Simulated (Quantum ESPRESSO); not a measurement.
# HfO$_{2}$: single-point calculation (part 2 of 2)

The same run, continued: HfO$_{2}$ (12 atoms in the cell); Kohn-Sham DFT of a periodic cell, PBEsol, GBRV 1.5 PBEsol, no spin polarisation (Quantum ESPRESSO 7.5); cutoff 612.26 eV, 4×5×4 k-mesh, fermi-dirac of 0.05 eV. The structure derives from a Materials Project entry. The volume is scaled by 0.94.

The program's output, continued
```
   -47.3528 -47.3331 -47.3231 -47.3230 -16.6240 -16.6046 -16.5757 -16.3316
   -16.2907 -16.1966 -16.1945 -16.1609 -16.1219 -16.0710 -16.0343 -16.0047
    -5.6126  -4.2957  -4.0027  -3.9954  -3.6120  -3.4141  -3.2480  -3.2059
     6.7906   6.8428   7.2628   7.4370   7.9096   8.0839   8.5351   8.9347
     8.9444   9.6471   9.9009  10.0710  10.1572  10.3075  10.4971  10.6704
    10.9142  11.4161  11.5554  11.8053  11.9600  11.9811  12.2479  12.2820
    17.8462  18.0385  18.3097  18.5715  18.6987  18.8526  18.9568  19.2766
    19.7229  19.9586  20.2206  20.5572  20.5937  21.6127

          k = 0.2500 0.0000 0.2593 (  4248 PWs)   bands (ev):

   -47.3484 -47.3316 -47.3274 -47.3246 -16.5816 -16.5598 -16.5395 -16.4041
   -16.2598 -16.2433 -16.2089 -16.1669 -16.1113 -16.1028 -16.0543 -16.0044
    -5.3411  -4.2828  -4.0772  -4.0444  -3.5677  -3.5503  -3.2743  -3.2589
     7.0289   7.2507   7.3210   7.7257   7.9596   8.2463   8.5653   8.7247
     8.9848   9.1835   9.7461   9.8417  10.2110  10.3707  10.5542  10.7004
    11.0609  11.0613  11.1379  11.5428  11.8284  12.0418  12.1953  12.2174
    17.6101  18.1134  18.1366  18.5765  18.7990  18.8428  19.0232  19.1641
    20.1042  20.2281  20.4679  20.6428  20.6910  21.6054

          k = 0.2500 0.0000-0.5186 (  4260 PWs)   bands (ev):

   -47.3379 -47.3379 -47.3281 -47.3281 -16.5025 -16.5025 -16.4712 -16.4712
   -16.3260 -16.3260 -16.1927 -16.1927 -16.0854 -16.0854 -16.0532 -16.0532
    -4.6772  -4.6772  -4.1867  -4.1867  -3.4683  -3.4683  -3.3706  -3.3706
     7.4598   7.4598   7.8975   7.8975   8.0044   8.0044   8.7723   8.7723
     8.9729   8.9729   9.5134   9.5134   9.9696   9.9696  10.6663  10.6663
    10.8558  10.8558  11.1692  11.1692  12.0771  12.0771  12.1071  12.1071
    17.5828  17.5828  18.3058  18.3058  18.9808  18.9808  19.2223  19.2223
    20.3059  20.3059  20.4798  20.4798  21.5533  21.5533

          k = 0.2500 0.2086 0.0000 (  4251 PWs)   bands (ev):

   -47.3508 -47.3334 -47.3243 -47.3234 -16.6077 -16.5788 -16.5458 -16.3334
   -16.3141 -16.2123 -16.1896 -16.1713 -16.1352 -16.1036 -16.0261 -16.0114
    -5.4523  -4.3083  -3.9741  -3.9470  -3.6735  -3.4388  -3.3426  -3.2494
     6.7989   7.1482   7.3035   7.3956   7.9005   8.2073   8.6175   8.9336
     9.0070   9.3566   9.8156   9.8785  10.0638  10.4565  10.5773  10.6074
    11.0208  11.2524  11.4242  11.8324  11.9523  12.0201  12.1666  12.2572
    17.7306  17.9133  18.1643  18.2596  18.6197  18.9861  19.1552  19.3512
    19.6326  20.1581  20.2931  20.6463  20.9426  21.6313

          k = 0.2500 0.2086 0.2593 (  4251 PWs)   bands (ev):

   -47.3468 -47.3320 -47.3274 -47.3256 -16.6064 -16.5629 -16.5400 -16.3695
   -16.2998 -16.2617 -16.1996 -16.1423 -16.1233 -16.0932 -16.0286 -16.0152
    -5.2295  -4.3281  -4.1002  -4.0643  -3.5791  -3.5084  -3.4027  -3.1856
     7.0416   7.2964   7.5400   7.7594   7.9642   8.2136   8.6041   8.8823
     8.9514   9.0946   9.4926   9.8665  10.3019  10.4571  10.5929  10.7268
    10.8329  11.1338  11.2898  11.4371  11.7302  11.8673  12.1324  12.2364
    17.4620  17.9822  18.1022  18.2328  18.6098  18.8214  19.1616  19.3053
    19.7873  20.2346  20.5829  20.8007  21.0061  21.6187

          k = 0.2500 0.2086-0.5186 (  4254 PWs)   bands (ev):

   -47.3371 -47.3371 -47.3288 -47.3288 -16.5747 -16.5747 -16.4816 -16.4816
   -16.2985 -16.2985 -16.1395 -16.1395 -16.0776 -16.0776 -16.0560 -16.0560
    -4.6850  -4.6850  -4.2113  -4.2113  -3.5471  -3.5471  -3.2611  -3.2611
     7.4756   7.4756   7.7942   7.7942   8.2375   8.2375   8.7363   8.7363
     8.9996   8.9996   9.5080   9.5080  10.1140  10.1140  10.5601  10.5601
    10.8546  10.8546  11.2515  11.2515  11.8506  11.8506  12.1050  12.1050
    17.4431  17.4431  18.1537  18.1537  18.8736  18.8736  19.2543  19.2543
    19.9139  19.9139  20.7082  20.7082  21.5343  21.5343

          k = 0.2500 0.4172 0.0000 (  4254 PWs)   bands (ev):

   -47.3466 -47.3352 -47.3258 -47.3243 -16.5644 -16.5310 -16.4718 -16.3795
   -16.3341 -16.3101 -16.1890 -16.1619 -16.1369 -16.0806 -16.0741 -16.0257
    -5.0914  -4.3216  -4.0266  -3.9026  -3.8548  -3.4749  -3.3968  -3.3145
     6.9163   7.1684   7.5733   7.8642   7.9702   8.1842   8.5058   8.6630
     9.1138   9.4211   9.5595   9.6872  10.0334  10.1662  10.5240  10.8035
    10.9772  11.1119  11.6131  11.6681  11.8224  11.9212  12.1812  12.3271
    17.3785  17.6923  17.8011  18.2880  18.5272  18.9973  19.2774  19.4789
    19.7793  20.2344  20.6966  21.1022  21.2176  21.6912

          k = 0.2500 0.4172 0.2593 (  4254 PWs)   bands (ev):

   -47.3433 -47.3338 -47.3276 -47.3272 -16.6108 -16.5782 -16.5328 -16.4474
   -16.2872 -16.2534 -16.1546 -16.1245 -16.1028 -16.0806 -16.0453 -16.0346
    -4.9751  -4.3663  -4.2372  -4.1640  -3.6289  -3.4259  -3.3970  -3.2042
     7.1284   7.3911   7.7464   7.8932   7.9821   8.2736   8.5700   8.7653
     8.9678   9.3146   9.3594   9.8668  10.0756  10.3628  10.5896  10.9303
    10.9695  10.9959  11.1913  11.3961  11.5823  11.8234  11.9718  12.2410
    17.2190  17.6229  17.7651  18.2153  18.3786  18.8668  19.1779  19.4596
    19.8158  20.2087  20.4106  20.9541  21.5066  21.7275

          k = 0.2500 0.4172-0.5186 (  4264 PWs)   bands (ev):

   -47.3354 -47.3354 -47.3305 -47.3305 -16.6135 -16.6135 -16.5663 -16.5663
   -16.2110 -16.2110 -16.1262 -16.1262 -16.0675 -16.0675 -16.0381 -16.0381
    -4.6438  -4.6438  -4.3610  -4.3610  -3.4658  -3.4658  -3.2366  -3.2366
     7.5382   7.5382   7.8742   7.8742   8.2312   8.2312   8.5215   8.5215
     9.3494   9.3494   9.6534   9.6534  10.1535  10.1535  10.5246  10.5246
    10.7788  10.7788  11.2473  11.2473  11.6446  11.6446  12.0172  12.0172
    17.2588  17.2588  17.7402  17.7402  18.8895  18.8895  19.2153  19.2153
    19.7822  19.7822  20.5945  20.5945  21.5583  21.5583

          k =-0.5000 0.0000 0.0000 (  4204 PWs)   bands (ev):

   -47.3433 -47.3433 -47.3226 -47.3226 -16.4862 -16.4862 -16.4787 -16.4787
   -16.3327 -16.3327 -16.1807 -16.1807 -16.0847 -16.0847 -16.0604 -16.0604
    -4.8554  -4.8554  -3.8915  -3.8915  -3.5606  -3.5606  -3.4073  -3.4073
     7.1933   7.1933   7.6371   7.6371   8.1824   8.1824   8.3640   8.3640
     8.8451   8.8451   9.8642   9.8642  10.2907  10.2907  10.6437  10.6437
    10.9377  10.9377  11.7731  11.7731  11.8866  11.8866  12.1623  12.1623
    18.0294  18.0294  18.5164  18.5164  18.6634  18.6634  19.0640  19.0640
    20.0533  20.0533  20.5742  20.5742  21.1603  21.1603

          k =-0.5000 0.0000 0.2593 (  4250 PWs)   bands (ev):

   -47.3403 -47.3403 -47.3257 -47.3257 -16.5001 -16.5001 -16.4636 -16.4636
   -16.3381 -16.3381 -16.1762 -16.1762 -16.1105 -16.1105 -16.0412 -16.0412
    -4.7135  -4.7135  -4.0286  -4.0286  -3.5393  -3.5393  -3.4395  -3.4395
     7.5018   7.5018   7.7606   7.7606   8.2346   8.2346   8.5157   8.5157
     8.8287   8.8287   9.6635   9.6635  10.0415  10.0415  10.6432  10.6432
    11.0193  11.0193  11.4649  11.4649  11.7052  11.7052  12.0739  12.0739
    17.9219  17.9219  18.4233  18.4233  18.7811  18.7811  19.1069  19.1069
    20.1516  20.1516  20.4858  20.4858  21.4154  21.4154

          k =-0.5000 0.0000-0.5186 (  4260 PWs)   bands (ev):

   -47.3330 -47.3330 -47.3330 -47.3330 -16.4884 -16.4884 -16.4884 -16.4884
   -16.2686 -16.2686 -16.2686 -16.2686 -16.0608 -16.0608 -16.0608 -16.0608
    -4.3703  -4.3703  -4.3703  -4.3703  -3.4930  -3.4930  -3.4930  -3.4930
     7.8611   7.8611   7.8611   7.8611   8.5357   8.5357   8.5357   8.5357
     9.0719   9.0719   9.0719   9.0719  10.1497  10.1497  10.1497  10.1497
    11.1206  11.1206  11.1206  11.1206  11.8303  11.8303  11.8303  11.8303
    18.0169  18.0169  18.0169  18.0169  19.1638  19.1638  19.1638  19.1638
    20.2369  20.2369  20.2369  20.2369  21.7167  21.7167

          k =-0.5000 0.2086 0.0000 (  4238 PWs)   bands (ev):

   -47.3424 -47.3424 -47.3236 -47.3236 -16.5265 -16.5265 -16.4323 -16.4323
   -16.3604 -16.3604 -16.1617 -16.1617 -16.0859 -16.0859 -16.0597 -16.0597
    -4.8107  -4.8107  -3.9094  -3.9094  -3.6277  -3.6277  -3.3617  -3.3617
     7.1549   7.1549   7.7278   7.7278   8.2071   8.2071   8.5485   8.5485
     8.9906   8.9906   9.7406   9.7406  10.0335  10.0335  10.5428  10.5428
    11.1217  11.1217  11.5952  11.5952  11.9685  11.9685  12.0752  12.0752
    17.7725  17.7725  18.3562  18.3562  18.6152  18.6152  19.2524  19.2524
    19.9511  19.9511  20.8399  20.8399  21.3951  21.3951

          k =-0.5000 0.2086 0.2593 (  4254 PWs)   bands (ev):

   -47.3396 -47.3396 -47.3264 -47.3264 -16.5794 -16.5717 -16.4877 -16.4573
   -16.2968 -16.2925 -16.1635 -16.1309 -16.0941 -16.0899 -16.0448 -16.0440
    -4.7670  -4.6896  -4.1370  -4.1247  -3.5293  -3.5286  -3.3635  -3.2869
     7.4168   7.4552   7.8428   7.8840   8.0761   8.3849   8.6026   8.6261
     8.9070   9.0650   9.4130   9.4763  10.1852  10.3014  10.4964  10.6293
    10.9701  11.0750  11.2267  11.3858  11.6912  11.7586  11.8429  12.1983
    17.5245  17.9950  18.2196  18.2322  18.5632  18.6115  18.9912  19.3971
    19.9187  20.2559  20.4697  20.7387  21.5723  21.6119

          k =-0.5000 0.2086-0.5186 (  4260 PWs)   bands (ev):

   -47.3330 -47.3330 -47.3330 -47.3330 -16.5765 -16.5765 -16.5529 -16.5529
   -16.2019 -16.2019 -16.1752 -16.1752 -16.0600 -16.0600 -16.0596 -16.0596
    -4.5148  -4.5148  -4.4476  -4.4476  -3.4159  -3.4159  -3.3386  -3.3386
     7.7968   7.7968   7.9322   7.9322   8.3669   8.3669   8.5041   8.5041
     9.2291   9.2291   9.2842   9.2842  10.2530  10.2530  10.2945  10.2945
    10.8742  10.8742  10.9886  10.9886  11.6843  11.6843  12.0150  12.0150
    17.6271  17.6271  18.1029  18.1029  18.7729  18.7729  19.1531  19.1531
    19.9784  19.9784  20.5006  20.5006  21.7776  21.7779

          k =-0.5000 0.4172 0.0000 (  4250 PWs)   bands (ev):

   -47.3405 -47.3405 -47.3255 -47.3255 -16.5543 -16.5543 -16.4103 -16.4103
   -16.3716 -16.3716 -16.1469 -16.1469 -16.1137 -16.1137 -16.0345 -16.0345
    -4.7303  -4.7303  -3.9618  -3.9618  -3.6784  -3.6784  -3.3308  -3.3308
     7.2564   7.2564   7.7369   7.7369   8.1005   8.1005   8.9739   8.9739
     9.2834   9.2834   9.5781   9.5781   9.8748   9.8748  10.2830  10.2830
    11.0018  11.0018  11.4828  11.4828  11.9243  11.9243  12.0984  12.0984
    17.5186  17.5186  18.0168  18.0168  18.5687  18.5687  19.4097  19.4097
    19.9721  19.9721  20.9899  20.9899  21.7738  21.7738

          k =-0.5000 0.4172 0.2593 (  4258 PWs)   bands (ev):

   -47.3383 -47.3383 -47.3277 -47.3277 -16.6278 -16.6268 -16.5486 -16.5320
   -16.2164 -16.2155 -16.1269 -16.1144 -16.0823 -16.0736 -16.0389 -16.0387
    -4.7629  -4.7151  -4.2952  -4.2883  -3.4460  -3.4243  -3.2486  -3.2219
     7.4407   7.6333   7.7121   7.9630   8.1121   8.2118   8.5579   8.7256
     9.1981   9.2620   9.5495   9.6069  10.1643  10.1945  10.4545  10.5145
    10.9907  11.0250  11.1050  11.3912  11.5515  11.6462  11.9284  11.9763
    17.2938  17.4629  18.0516  18.1268  18.3472  18.3765  19.0969  19.4219
    19.8886  20.0415  20.6157  20.8120  21.7569  21.7710

          k =-0.5000 0.4172-0.5186 (  4256 PWs)   bands (ev):

   -47.3330 -47.3330 -47.3330 -47.3330 -16.6494 -16.6494 -16.6395 -16.6395
   -16.1115 -16.1115 -16.1003 -16.1003 -16.0551 -16.0551 -16.0547 -16.0547
    -4.6415  -4.6415  -4.6092  -4.6092  -3.2445  -3.2445  -3.2059  -3.2059
     7.8638   7.8638   7.9084   7.9084   8.2773   8.2773   8.4028   8.4028
     9.4503   9.4503   9.4535   9.4535  10.2883  10.2883  10.3150  10.3150
    10.9517  10.9517  11.0211  11.0211  11.6202  11.6202  11.8108  11.8108
    17.3761  17.3761  17.6084  17.6084  18.7479  18.7479  18.9366  18.9366
    20.0124  20.0124  20.3358  20.3358  22.0050  22.0149

     the Fermi energy is    13.7185 ev

!    total energy              =    -893.93512641 Ry
     estimated scf accuracy    <          3.7E-10 Ry
     smearing contrib. (-TS)   =      -0.00000000 Ry
     internal energy E=F+TS    =    -893.93512641 Ry

     The total energy is F=E-TS. E is the sum of the following terms:
     one-electron contribution =     -93.23244957 Ry
     hartree contribution      =     108.74359005 Ry
     xc contribution           =    -360.37770265 Ry
     ewald contribution        =    -549.06856423 Ry

     convergence has been achieved in  10 iterations

     negative rho (up, down):  4.613E-01 0.000E+00

     Forces acting on atoms (cartesian axes, Ry/au):

     atom    1 type  1   force =     0.00414353   -0.01032760    0.00633371
     atom    2 type  1   force =    -0.00414353   -0.01032760    0.00633371
     atom    3 type  1   force =     0.00414353    0.01032760    0.00633371
     atom    4 type  1   force =    -0.00414353    0.01032760    0.00633371
     atom    5 type  2   force =    -0.00107510   -0.00655012   -0.00061654
     atom    6 type  2   force =     0.00107510   -0.00655012   -0.00061654
     atom    7 type  2   force =     0.00641219    0.00758334   -0.00571717
     atom    8 type  2   force =    -0.00641219    0.00758334   -0.00571717
     atom    9 type  2   force =    -0.00641219   -0.00758334   -0.00571717
     atom   10 type  2   force =     0.00641219   -0.00758334   -0.00571717
     atom   11 type  2   force =    -0.00107510    0.00655012   -0.00061654
     atom   12 type  2   force =     0.00107510    0.00655012   -0.00061654

     Total force =     0.036862     Total SCF correction =     0.000031

     Computing stress (Cartesian axis) and pressure

     negative rho (up, down):  4.613E-01 0.000E+00
          total   stress  (Ry/bohr**3)                   (kbar)     P=      185.63
   0.00125360   0.00000000   0.00000000          184.41        0.00        0.00
   0.00000000   0.00133301   0.00000000            0.00      196.09        0.00
   0.00000000   0.00000000   0.00119903            0.00        0.00      176.38

=------------------------------------------------------------------------------=
   JOB DONE.
=------------------------------------------------------------------------------=
```

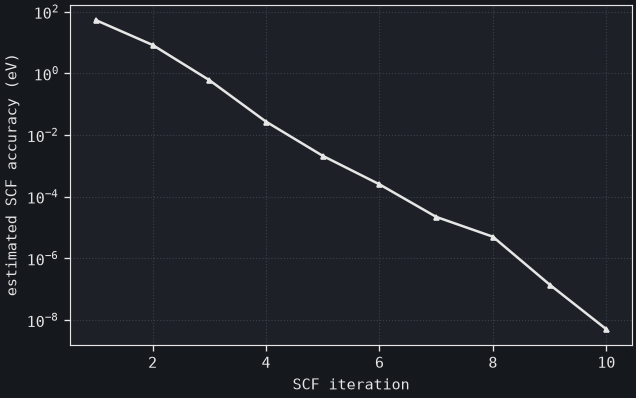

Convergence of the self-consistent field: estimated SCF accuracy against the iteration. The field takes 10 iterations in all.

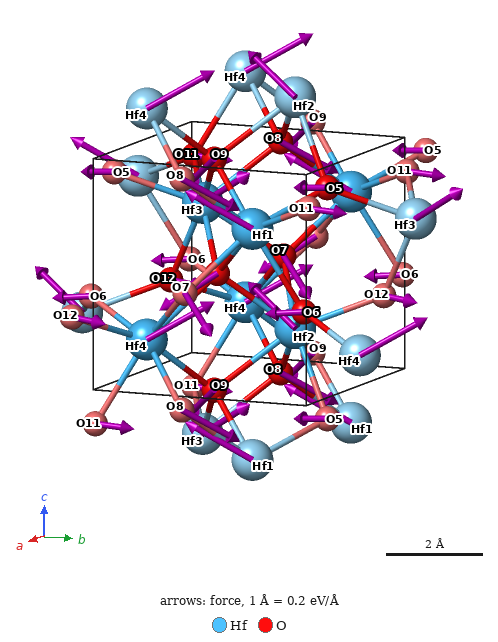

Forces on the atoms as pink arrows (ball-and-stick view of the cell of the calculation, seen slightly off an axis; neighbours outside the cell are drawn fainter; atoms are numbered from 1 in the order of the input). The largest act on all 4 Hf atoms (0.33 eV/Å); O7, O8, O9, O10 (0.29 eV/Å); O5, O6, O11, O12 (0.17 eV/Å). The geometry is not a stationary point of this energy.

The run was set up as follows.

Input
```
&CONTROL
  calculation = 'scf'
  prefix = 'pwscf'
  outdir = './tmp'
  pseudo_dir = './pseudo'
  tprnfor = .true.
  tstress = .true.
  disk_io = 'nowf'
/
&SYSTEM
  ibrav = 0
  nat = 12
  ntyp = 2
  ecutwfc = 45
  ecutrho = 360
  nbnd = 62
  occupations = 'smearing'
  smearing = 'fd'
  degauss = 0.00367493
/
&ELECTRONS
  conv_thr = 2.4d-09
  electron_maxstep = 120
  mixing_beta = 0.5
/
ATOMIC_SPECIES
Hf   178.4900 hf_pbesol_v1.uspp.F.UPF
O     15.9990 o_pbesol_v1.2.uspp.F.UPF
CELL_PARAMETERS angstrom
   5.1129138024    0.0000000000    0.0000000000
   0.0000000000    4.9025969881    0.0000000000
   0.0000000000    0.0000000000    4.9299483645
ATOMIC_POSITIONS crystal
Hf     0.9669940000    0.7325208200    0.7414403500
Hf     0.5330060000    0.7325208200    0.2414403500
Hf     0.4669940000    0.2674791800    0.7414403500
Hf     0.0330060000    0.2674791800    0.2414403500
O      0.6321274500    0.9286454000    0.8792672600
O      0.8678725500    0.9286454000    0.3792672600
O      0.2339485200    0.5398830500    0.4922923900
O      0.2660514800    0.5398830500    0.9922923900
O      0.7660514800    0.4601169500    0.9922923900
O      0.7339485200    0.4601169500    0.4922923900
O      0.1321274500    0.0713546000    0.8792672600
O      0.3678725500    0.0713546000    0.3792672600
K_POINTS automatic
4 5 4 0 0 0
```

Launch command:
```bash
OMP_NUM_THREADS=1 mpirun -n 2 pw.x -nk 2 -in pw.in > pw.out
```

Summary

```json
{"quantity": "outcome", "value": "converged"}
{"quantity": "space group (tolerance 0.01 Å)", "value": "Pca2₁ (29)"}
{"quantity": "electrons treated", "value": "96"}
{"quantity": "free energy", "value": "−12162.6070 eV"}
{"quantity": "Fermi energy", "value": "13.718 eV"}
{"quantity": "gap on the k-point mesh", "value": "4.66 eV"}
{"quantity": "pressure", "value": "18.56 GPa"}
{"quantity": "largest force (length of the vector)", "value": "0.329 eV/Å"}
{"quantity": "hardware", "value": "2 threads of Arm Neoverse V2, 24 GiB of memory available, shared host"}
{"quantity": "wall time", "value": "92 s (CPU time 3.1 min)"}
{"quantity": "peak memory", "value": "0.92 GiB"}
```

Remarks

Notes on the run: negative rho. Spin–orbit coupling is left out, which matters for Hf. The cell is under a pressure of 18.6 GPa at this level, so it is not at its volume of zero pressure.
